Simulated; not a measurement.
# Al: single-point calculation

- system: Al (8 atoms in the cell)
- method: DFT PBEsol, scalar-relativistic, plane waves, PAW, no spin polarisation

The structure derives from a Materials Project entry. It belongs to a series of runs on one base structure; here: the relaxed cell repeated 4 times.

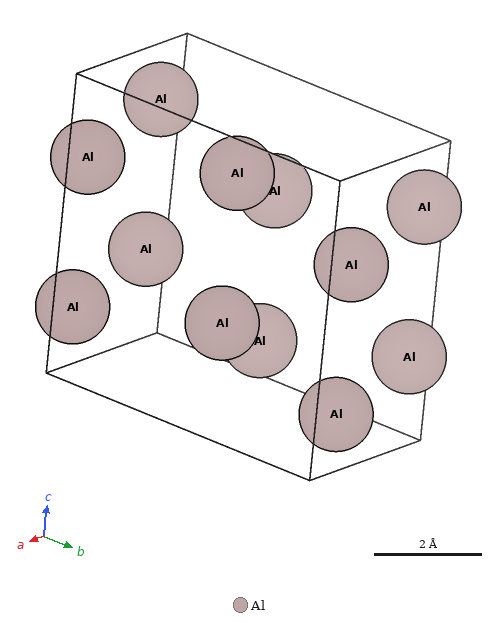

**Figure 1.** The structure as given in the input (spheres-only view of the cell of the calculation, seen slightly off an axis). An atom can appear more than once, as a periodic image.

### Key numbers

| quantity | value |
| --- | --- |
| outcome | converged |
| space group (tolerance 0.01 Å) | P6₃/mmc (194) |
| electrons treated | 24 |
| free energy | −4196.1386 eV |
| Fermi energy | 8.000 eV |
| gap on the k-point mesh | none (metallic) |
| pressure | 0.02 GPa |
| largest force (length of the vector) | under 0.001 eV/Å |
| hardware | 2 threads of AMD EPYC (Zen 3), 189 GiB of memory available, shared host |
| wall time | 72 s (CPU time 2.3 min) |
| peak memory | 1 GiB |

### Input
```yaml
crystal:
  lattice:
    - [2.8500701807, 0.0, 4.6373162797]
    - [2.8500701807, 0.0, -4.6373162797]
    - [-2.8500701806, 4.9364663581, 0.0]
  atoms:
    - { symbol: Al, position: [0.7083333333, 0.9583333333, 0.1666666667] }
    - { symbol: Al, position: [0.7083333333, 0.9583333333, 0.6666666667] }
    - { symbol: Al, position: [0.2083333333, 0.4583333333, 0.1666666667] }
    - { symbol: Al, position: [0.2083333333, 0.4583333333, 0.6666666667] }
    - { symbol: Al, position: [0.2916666667, 0.0416666667, 0.3333333333] }
    - { symbol: Al, position: [0.2916666667, 0.0416666667, 0.8333333333] }
    - { symbol: Al, position: [0.7916666667, 0.5416666667, 0.3333333333] }
    - { symbol: Al, position: [0.7916666667, 0.5416666667, 0.8333333333] }
basis:
  ecutwfc: 420
kpoints:
  mp_grid: { grid: [14, 14, 14] }
hamiltonian:
  xc: pbesol
scf:
  occupations: { method: gaussian, width: 0.15 }
output:
  forces: true
  stress: true
  eigenvalues: true
  write_density: true
  write_potential: true
  elf: true
  volumetric_format: npy
```

Run as:
```bash
dft run input.yaml --threads 2 --pin off --max-ram 5120MiB --backend cpu --events-out ev --progress --plain --runs-dir out
```

### What the program printed
```
Engine: dft, x86_64-unknown-linux-gnu
Pseudopotentials: kind: paw
Pseudopotential: Al, paw, valence charge 3, recommended cutoff 420 eV (normal), Al.paw
Functional definition: PBEsol
  exchange = pbesol_x
  correlation = pbesol_c
Crystal: 8 atoms, lattice volume = 130.487 Å³
Basis set: ecut = 420 eV, 2551 PW (Γ), exchange–correlation on 80×80×80 points (8 copies of the dense FFT grid, shifted against one another)
Bands: 20, of which v1, the nominal top of the filled ones, is band 12 counted from 1 (11 counted from 0)
Symmetry: 32 space group operations
Space group: P63/mmc (ITA 194), of the structure as read, at distance tolerance 5.1e-5 Å
k-points: 428 of 2744
Non-local potential: Al, projectors of the file, l = 0: 2, l = 1: 2, l = 2: 1
PAW form: soft (Blöchl's): semilocal exchange-correlation on the pseudo side does not see the compensation charge
PAW frozen core: Al, regenerated for the run's functional, and the local potential with it (the file was generated under x = pbe(κ = 0.804, μ = 0.2195149727645171), c = pbe(β = 0.06672455060314922))
PAW one-centre angular grid: Al, 110 points (default); XC on 64 Gauss nodes
Initial density: superposition of atomic densities (neutral atoms: chi_scale 0, normalization atom), corrected by the library's trained network
Initial wavefunctions: pseudopotential atomic-orbital guess
Functional: x = pbesol(κ = 0.804, μ = 0.12345679012345678), c = pbesol(β = 0.046)
SCF iter   1: F=—  HF=-4196.140230 eV  |F-HF|=—  |Δ(HF+E_count)|=         —  Δρ=2.03e-3  dr2=6.40e-3  ethr=1.77e-3  ⟨swp⟩=6.6  Hψ=49136  notcnv=0  defer=5
preconditioner: auto → Kerker (q_TF=auto, 2.057 Å⁻¹)  [metal: Δε(μ)=0.004 eV  Ē_g=6.748 eV  σ=0.150 eV  W_gap=0.02  n_scr=16 (ndim 8)  ℏωp=15.9 eV  f_vac=0.000  D(μ)=3.47/eV (n_scr^D=16)]
SCF iter   2: F=—  HF=-4196.139264 eV  |F-HF|=—  |Δ(HF+E_count)|=   9.66e-4  Δρ=1.22e-3  dr2=2.36e-3  ethr=2.67e-5  ⟨swp⟩=1.2  Hψ=12291  notcnv=0  defer=5
SCF iter   3: F=—  HF=-4196.138505 eV  |F-HF|=—  |Δ(HF+E_count)|=   7.59e-4  Δρ=7.93e-5  dr2=8.95e-6  ethr=9.85e-6  ⟨swp⟩=2.0  Hψ=12879  notcnv=0  defer=5
SCF iter   4: F=—  HF=-4196.138559 eV  |F-HF|=—  |Δ(HF+E_count)|=   5.36e-5  Δρ=2.27e-5  dr2=6.11e-7  ethr=3.73e-8  ⟨swp⟩=2.1  Hψ=13037  notcnv=0  defer=5
iter 5 did not close the SCF: its close was put off for the readings that it lacked (scf_convergence_deferred on its scf_iter line)
SCF iter   5: F=-4196.138559 eV  HF=-4196.138559 eV  |F-HF|=5.57e-9  |Δ(HF+E_count)|=   1.71e-7  Δρ=2.86e-6  dr2=1.20e-8  ethr=2.55e-9  ⟨swp⟩=2.0  Hψ=12632  notcnv=0  defer=5
SCF iter   6: F=-4196.138559 eV  HF=-4196.138559 eV  |F-HF|=2.91e-11  |Δ(HF+E_count)|=   4.86e-9  Δρ=2.80e-7  dr2=8.38e-11  ethr=5.01e-11  ⟨swp⟩=7.9  Hψ=47263  notcnv=0
SCF 1 converged in 6 iterations: F = -4196.138559 eV  dr2 = 8.38e-11
  greatest PAW one-centre occupation: 0.456 electrons in one spin orbital (limit 2), on the Al atom at site 7 (counted from 0), in its partial waves of l = 0
SCF converged after 6 iterations
Free energy (F): -4196.138559 eV
Harris-Foulkes:  -4196.138559 eV  (|F-HF|=2.91e-11)
Internal energy: -4196.099446 eV  (E = F + TS)
E sigma→0 (E₀):  -4196.119003 eV
Entropy (-TS):   -0.039113 eV (-4.889 meV/atom)
Fermi energy:    8.000390 eV
--- Per-component energies (eV) ---
  E_band       = 85.490175
  E_kinetic    = 183.758981
  E_local      = 79.473057  (includes V_loc(G=0)·N_el)
  E_nonlocal   = 83.630167
  E_hartree    = 0.790365
  E_xc         = -315.796715
  E_vxc        = -233.947442  (∫ρ·V_xc dr)
  E_paw        = -3637.750051  (= ΣΔE_a)
  E_vpaw       = -29.005287  (= ΣTr[D̂ρ^β])
  E_aug_tail   = -0.000020  (compensation charges beyond the density's cutoff)
  E_ewald      = -590.358343
  E_core_change = 0.153112  (= ΣΔE_core)
  E_smearing   = -0.039113  (= −TS)
  E_closure    = 0.000000  (closes the sum)
  Σ components = -4196.138559   (vs F -4196.138559, Δ=0.00e0)
--- Forces (eV/Å), atoms counted from 1 ---
  atom   1  Al     0.00000000     0.00046425     0.00000000
  atom   2  Al     0.00000000     0.00046425     0.00000000
  atom   3  Al     0.00000000     0.00046425     0.00000000
  atom   4  Al     0.00000000     0.00046425     0.00000000
  atom   5  Al    -0.00000000    -0.00046425    -0.00000000
  atom   6  Al    -0.00000000    -0.00046425    -0.00000000
  atom   7  Al    -0.00000000    -0.00046425     0.00000000
  atom   8  Al    -0.00000000    -0.00046425    -0.00000000
  max |Σ_I F_I| component: 1.73e-18 eV/Å
--- Stress (GPa, compression-positive) ---
       -0.387302       0.000000       0.000000
        0.000000      -0.275280      -0.000000
        0.000000       0.000000       0.712897
  P = ⅓ Tr σ = 0.0168 GPa (0.168 kbar)
--- Band table (eV; the first three rows and the last of 428) ---
  k-point 0: bands = ["-3.2006", "2.6376", "2.8240", "3.3930", "3.6527", "4.0465", "4.0465", "4.0465", "4.0465", "4.7637", "4.7637", "4.7637", "4.7637", "8.6095", "9.1921", "9.4843", "9.8120", "13.5957", "15.0548", "15.0548"]
  k-point 1: bands = ["-3.1696", "1.9266", "3.4216", "3.5846", "3.6829", "3.8868", "3.8868", "3.8868", "3.8868", "4.9807", "4.9807", "4.9807", "4.9807", "8.1585", "8.6969", "9.9924", "10.3569", "13.6219", "14.2917", "14.2917"]
  k-point 2: bands = ["-3.0768", "1.1833", "3.5075", "3.6198", "3.6198", "3.6198", "3.6198", "3.7736", "4.4705", "5.4193", "5.4193", "5.4193", "5.4193", "7.4911", "8.0422", "10.8306", "11.1655", "13.3019", "13.3019", "13.3019"]
  k-point 427: bands = ["-0.0013", "-0.0013", "-0.0013", "-0.0013", "1.2744", "1.2744", "6.6193", "6.6193", "7.1072", "7.1072", "7.5864", "7.5864", "8.5687", "8.5687", "11.3231", "11.3231", "11.3231", "11.3231", "12.7499", "12.7499"]
```

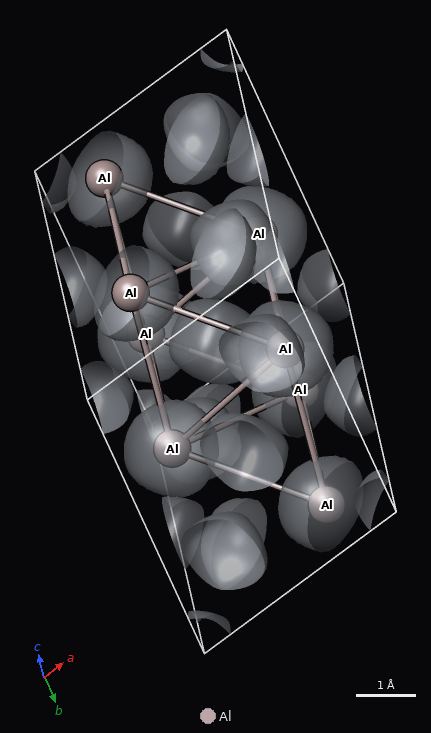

**Figure 2.** Isosurface of the electron localisation function at 0.45 (grey), seen at an oblique angle. Only the valence region is drawn (cores and ρ < 0.01 e/Å³ removed). Sticks mark near contacts. The outline is the calculation cell. The ELF exceeds this value in one network that runs through the whole crystal, counted in one cell of 8 atoms.  Values along some short contacts: Al–Al (2.84 Å): the ELF is about 0.60 at the midpoint, which marks metallic bonding. The fields are those of the smooth PAW valence density.

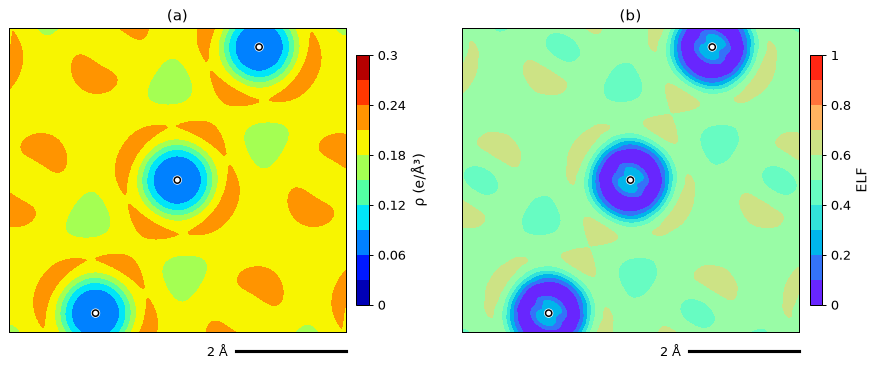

**Figure 3.** (a) valence pseudo-density; (b) ELF on the (001) plane of the calculation cell. Circles mark the nuclei in the plane (Al). Al–Al (2.85 Å): ρ at the midpoint is about 0.2 e/Å³; the ELF peaks at about 0.65 between the atoms. Away from the nuclei the density in this plane falls to 0.17 e/Å³ at its lowest.

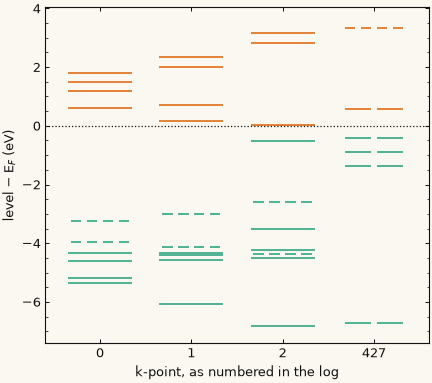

**Figure 4.** Kohn–Sham levels near the Fermi level (dotted) at the few k-points that the log prints; levels within 0.02 eV of each other stand side by side. The system is metallic on the full mesh.
